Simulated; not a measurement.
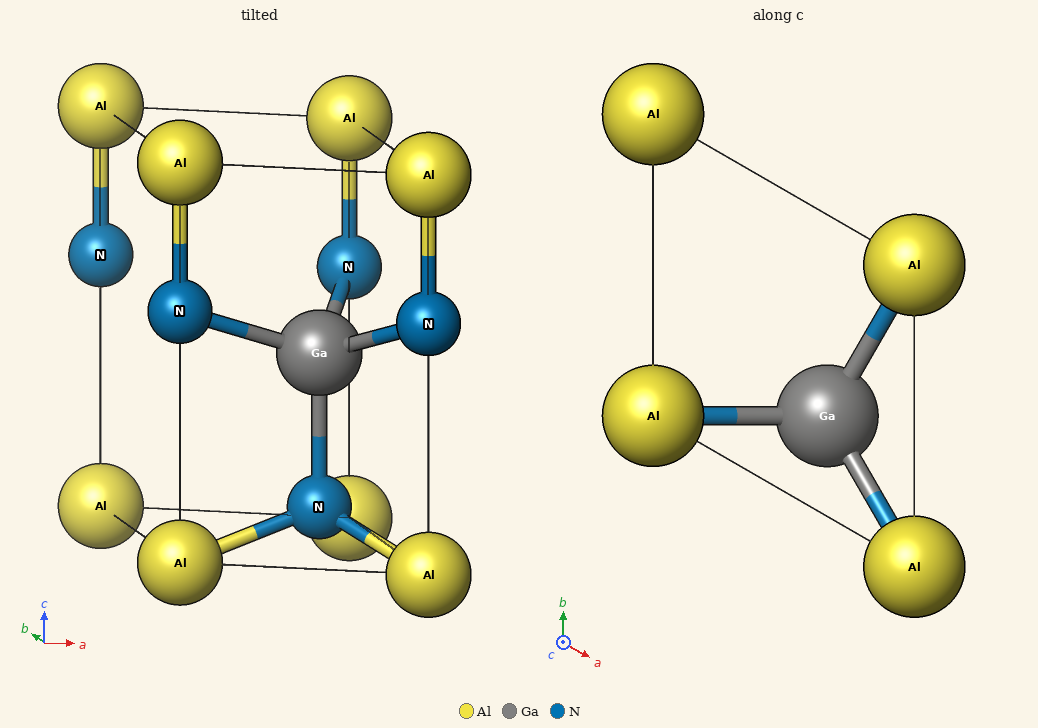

Shown here is a ball-and-stick view of the crystal, taken slightly off an axis and along the c axis. The parallelepiped is the conventional unit cell. Cell: a = 3.14 Å, b = 3.14 Å, c = 5.09 Å, α = 90.00°, β = 90.00°, γ = 120.00°.

It derives from a structure listed in the Materials Project. Earlier steps of the study may have refined or changed the cell and positions. It was run through an electronic-structure code as a DFT input.

**State composition, symmetry and coordination.**

The stoichiometry is AlGaN$_{2}$. It is primitive hexagonal, space group P3m1 (No. 156). Content of the cell: 1 Al, 1 Ga, 2 N (Z = 1). Around each Al lie four N in a tetrahedral arrangement at about 1.9 Å. Ga is surrounded by four N in a tetrahedral arrangement at about 1.9 Å. N takes two kinds of site: 1c with three Al and one Ga in a tetrahedral arrangement (about 1.9 Å to Al, 2.0 Å to Ga); 1a with three Ga and one Al in a tetrahedral arrangement (about 1.9 Å to Ga, 1.9 Å to Al). The bonds build a three-dimensional framework.

The calculation used an electronic-structure code, DFT r2SCAN, scalar-relativistic, plane waves, PAW, with a basis cut at 500 eV, a 12×12×6 mesh of k-points, Gaussian smearing of 0.02 eV, no spin polarisation.

**Metal or not?**

An insulator at this level, with a gap of 3.39 eV, direct.

**State the Bader charges by element.**

Al +2.48 e; Ga +1.65 e; N -2.27 to -1.87 e.

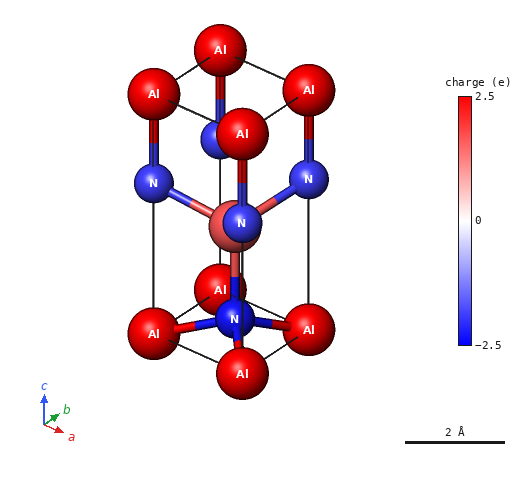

The atoms coloured by those charges. The run's cell of 4 atoms is drawn.

**Do the forces and the stress vanish for this geometry?**

Yes. All forces vanish to within 0.01 eV/Å. The pressure is 0.0 GPa, close to zero.

Cost: the r2SCAN single point behind this (4 atoms in its input) took 55 s of wall time on one thread of Intel Xeon 6975P-C (Granite Rapids), with a peak memory of 0.59 GiB. The command was `dft run input.yaml --threads 1 --pin off --max-ram 2560MiB --backend cpu --events-out ev --progress --plain --runs-dir out`. The host was shared, so the time is rough. The program was a development build.
